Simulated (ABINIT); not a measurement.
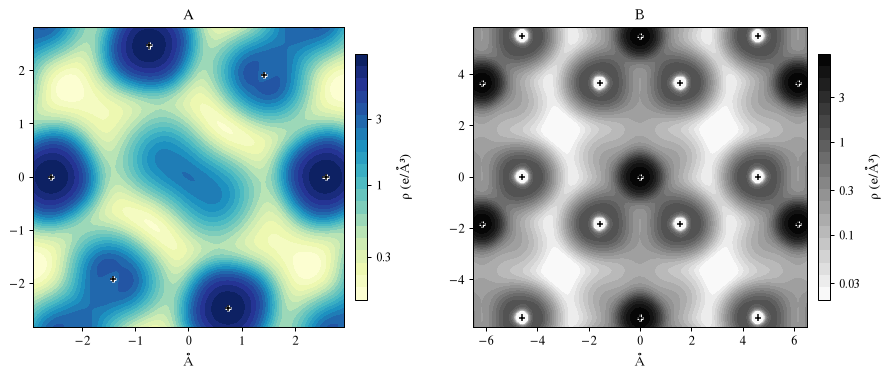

The valence pseudo-density of 2 systems, each on a plane through atoms (crosses mark nuclei in the plane).

Level of theory: Kohn-Sham DFT of a periodic cell, TB-mBJ, JTH PAW LDA v2.0 (ABINIT 10.8.3).

System 1: MoS2, the (110) plane of the conventional cell. Space group P6₃/mmc.

```
CELL_PARAMETERS angstrom
3.16900 0.00000 0.00000
-1.58450 2.74443 0.00000
0.00000 0.00000 12.32400
ATOMIC_POSITIONS crystal
Mo 0.66667 0.33333 0.75000
Mo 0.33333 0.66667 0.25000
S 0.66667 0.33333 0.37700
S 0.33333 0.66667 0.87700
S 0.66667 0.33333 0.12300
S 0.33333 0.66667 0.62300
```

System 2: MoN2, the (111) plane of the conventional cell. Space group P4/mbm; a cell that goes back to a database of computed crystals (as listed there, or changed since), not necessarily the ambient phase.

```
Mo N
1.0
     4.34805    0.00000    0.00000
     0.00000    4.34805    0.00000
     0.00000    0.00000    2.76746
Mo N
2 4
Direct
  0.00000 0.00000 0.00000
  0.50000 0.50000 0.00000
  0.61165 0.88835 0.50000
  0.38835 0.11165 0.50000
  0.11165 0.61165 0.50000
  0.88835 0.38835 0.50000
```

**Which map belongs to which system?**

Panel A is system 2, MoN2: the plane holds Mo and N. Mo–N (2.24 Å): the density is about 0.55 e/Å³ at the midpoint. Panel B is system 1, MoS2: the plane holds Mo and S. Mo–S (2.41 Å): ρ is about 0.63 e/Å³ halfway.

Of two timed runs behind this (TB-mBJ band structure; inputs of 6 atoms), the shorter took 4.5 min of wall time and the longer 10 min, on 4 MPI ranks of Arm Neoverse V2 or Intel Xeon Platinum 8488C (Sapphire Rapids). Launch command: `mpirun --bind-to none -np 4 abinit run.abi > log 2>&1`. The hosts were shared with other jobs, which can slow a run.
